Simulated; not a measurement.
# Calculations on ZrS2

## 1. Vibrations

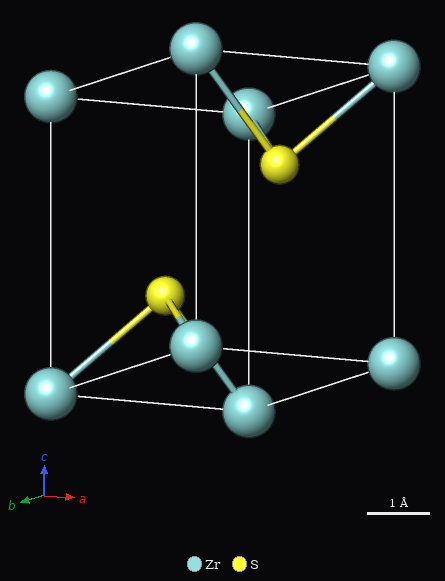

Lattice vibrations of a crystal of ZrS$_{2}$ relaxed at 22 GPa, space group P-3m1 (No. 164), at the zone centre. The picture is a ball-and-stick view of the cell of the calculation, seen from a free direction.

These are results of DFT PBEsol, scalar-relativistic, plane waves, PAW, not measurements. Settings: plane-wave cutoff 420 eV; k-point mesh 12 × 12 × 8; occupations gaussian; smearing width 0.01 eV; target pressure 22 GPa; no spin polarisation.

List the optical modes.

The calculation's cell holds 3 atoms, so there are 6 optical modes, in 4 levels. The optical modes span E_u + E_g + A₂u + A₁g. No level is unstable.

| level | symmetry | frequency (cm⁻¹) | activity |
| --- | --- | --- | --- |
| 1 | E_u | 212 | infrared-active |
| 2 | E_g | 268 | Raman-active |
| 3 | A₂u | 397 | infrared-active |
| 4 | A₁g | 403 | Raman-active |

In this calculation the crystal has no gap, so free carriers would screen its infrared response.

The displacement patterns (one member of each degenerate set):

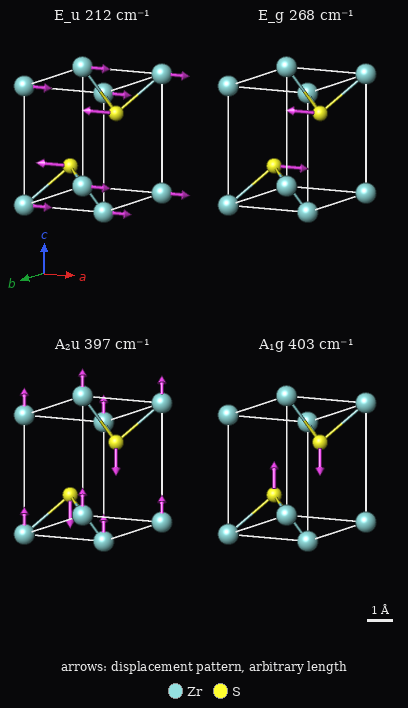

Limits of the set-up: without a dispersion correction the spacing of layers or molecules that only dispersion holds together is unreliable.

## 2. One mode

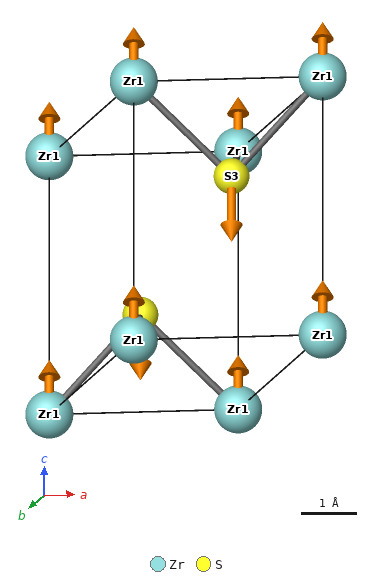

One vibrational mode of solid ZrS$_{2}$ relaxed at 11 GPa at the zone centre. Displacements are drawn as orange arrows; their common scale and sign are arbitrary. A ball-and-stick model of the cell of the calculation, seen from a free direction.

Method: DFT PBEsol, scalar-relativistic, plane waves, PAW. Set-up: plane-wave cutoff 420 eV; k-point mesh 12 × 12 × 8; occupations gaussian; smearing width 0.01 eV; target pressure 11 GPa; no spin polarisation.

Describe the mode and give its frequency.

This is the A₂u mode at 45.1 meV, optical level 3 of 4, counted from below, infrared-active by symmetry. The S sublattice moves against the Zr sublattice, along c; the kinetic energy is shared as S 59 %, Zr 41 %. In this calculation the crystal has no gap, so free carriers would screen its infrared response.

Limits of the set-up: without a dispersion correction the spacing of layers or molecules that only dispersion holds together is unreliable.

## 3. One mode

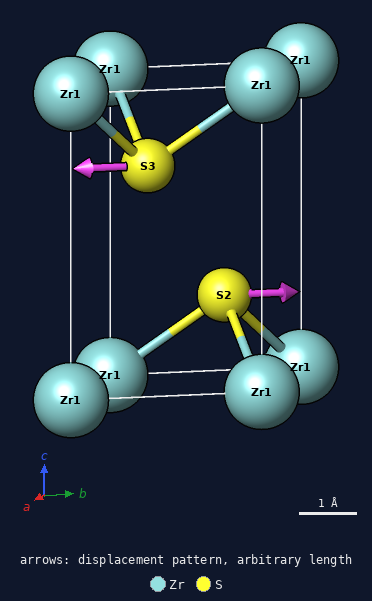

One vibrational mode of solid ZrS2 relaxed at 5 GPa at the zone centre. The pink arrows are the displacements of the atoms (eigenvector over the root of the mass), of arbitrary overall length and sign. Style: ball-and-stick. Shown: the cell of the calculation, slightly off an axis.

The calculation used DFT PBEsol, scalar-relativistic, plane waves, PAW.

The input:
```yaml
crystal:
  lattice:
    - [3.5466688357, 0.0, 0.0]
    - [-1.7733344179, 3.0715053105, 0.0]
    - [0.0, 0.0, 5.4396834766]
  atoms:
    - { symbol: Zr, position: [0.0, 0.0, 0.0] }
    - { symbol: S, position: [0.3333333333, 0.6666666667, 0.2708998914] }
    - { symbol: S, position: [0.6666666667, 0.3333333333, 0.7291001086] }
basis:
  ecutwfc: 420
kpoints:
  mp_grid: { grid: [12, 12, 8] }
hamiltonian:
  xc: pbesol
scf:
  occupations: { method: gaussian, width: 0.01 }
output:
  eigenvalues: true
phonons:
  method: dfpt
  eigenvectors: true
```

Run as
```bash
dft run input.yaml --threads 1 --pin off --max-ram 3072MiB --backend cpu --events-out ev --progress --plain --runs-dir out
```

Frequencies are those without the non-analytic (LO–TO) term.

**Describe the mode and give its frequency.**

This is the E_g mode (doubly degenerate; one member of the set is drawn) at 260 cm⁻¹, optical level 2 of 4, counted from below, Raman-active by symmetry. The Zr atoms stay at rest; atoms of one kind move against one another, with no net shift of their sublattice.

Limits of the set-up: without a dispersion correction the spacing of layers or molecules that only dispersion holds together is unreliable.

## 4. Softest mode

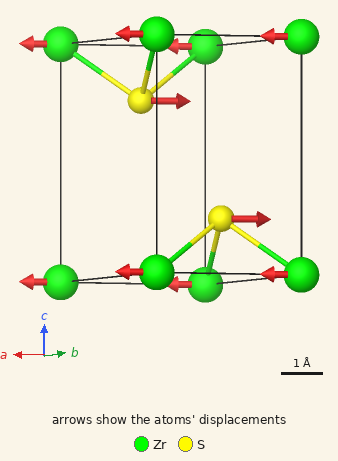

The lowest optical mode of a crystal of ZrS$_{2}$, space group P-3m1 (No. 164), at the zone centre. The red arrows give the relative displacements of the atoms. The picture is a ball-and-stick view of the cell of the calculation, seen from a free direction.

The calculation used DFT PBEsol, scalar-relativistic, plane waves, PAW. (plane-wave cutoff 420 eV; k-point mesh 12 × 12 × 6; occupations fixed; no spin polarisation)

Frequencies are those without the non-analytic (LO–TO) term.

Is the structure stable against all modes at this point?

Answer. Yes: this softest mode has a real frequency, and so have all others here. That speaks for this wave vector alone: the rest of the zone isn't judged here. This is the E_u mode (doubly degenerate; one member of the set is drawn) at 19.7 meV, the lowest optical level, infrared-active by symmetry. The S sublattice moves against the Zr sublattice, along a; the kinetic energy is shared as S 59 %, Zr 41 %. Its infrared intensity is 60 (D/Å)²/amu for the set.

Limits of the set-up: without a dispersion correction the spacing of layers or molecules that only dispersion holds together is unreliable.

## 5. Softest mode

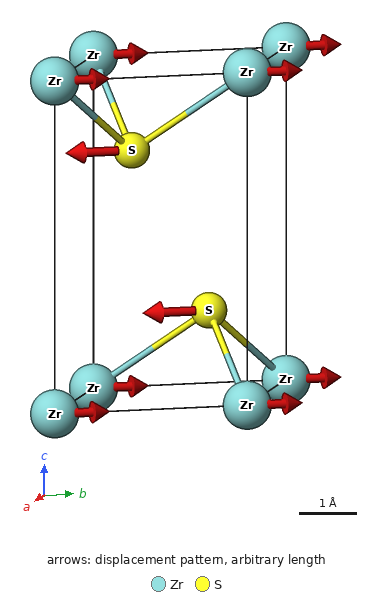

The lowest optical mode of a crystal of ZrS2 at 1.02 times its rest volume, space group P-3m1 (No. 164), at the zone centre. The red arrows give the relative displacements of the atoms. The picture is a ball-and-stick view of the cell of the calculation, seen slightly off an axis.

The calculation used DFT PBEsol, scalar-relativistic, plane waves, PAW.

Input
```yaml
crystal:
  lattice:
    - [3.6334705983, 0.0, 0.0]
    - [-1.8167352991, 3.1466778421, 0.0]
    - [0.0, 0.0, 5.9850699409]
  atoms:
    - { symbol: Zr, position: [0.0, 0.0, 0.0] }
    - { symbol: S, position: [0.3333333333, 0.6666666667, 0.2424564578] }
    - { symbol: S, position: [0.6666666667, 0.3333333333, 0.7575435422] }
basis:
  ecutwfc: 420
kpoints:
  mp_grid: { grid: [12, 12, 6] }
hamiltonian:
  xc: pbesol
scf:
  occupations: { method: fixed }
output:
  eigenvalues: true
phonons:
  method: dfpt
  dielectric: true
  rigid_motions: translations
  eigenvectors: true
```

Command:
```bash
dft run input.yaml --threads 1 --pin off --max-ram 3072MiB --backend cpu --events-out ev --progress --plain --runs-dir out
```

Frequencies are those without the non-analytic (LO–TO) term.

### Is this crystal at a minimum with respect to the drawn distortion?

Yes: this softest mode has a real frequency, and so have all others here. That speaks for this wave vector alone: the rest of the zone isn't judged here. This is the E_u mode (doubly degenerate; one member of the set is drawn) at 158 cm⁻¹, the lowest optical level, infrared-active by symmetry. The S sublattice moves against the Zr sublattice, along b; the kinetic energy is shared as S 59 %, Zr 41 %. Its infrared intensity is 60 (D/Å)²/amu for the set.

Limits of the set-up: without a dispersion correction the spacing of layers or molecules that only dispersion holds together is unreliable.

Time and hardware: 5 timed runs behind this (PBEsol phonon) needed 36 s to 2.1 min of wall time each (median 39 s), on one thread of AMD EPYC 9R45 (Zen 5). The hosts were shared, and the program was a development build.
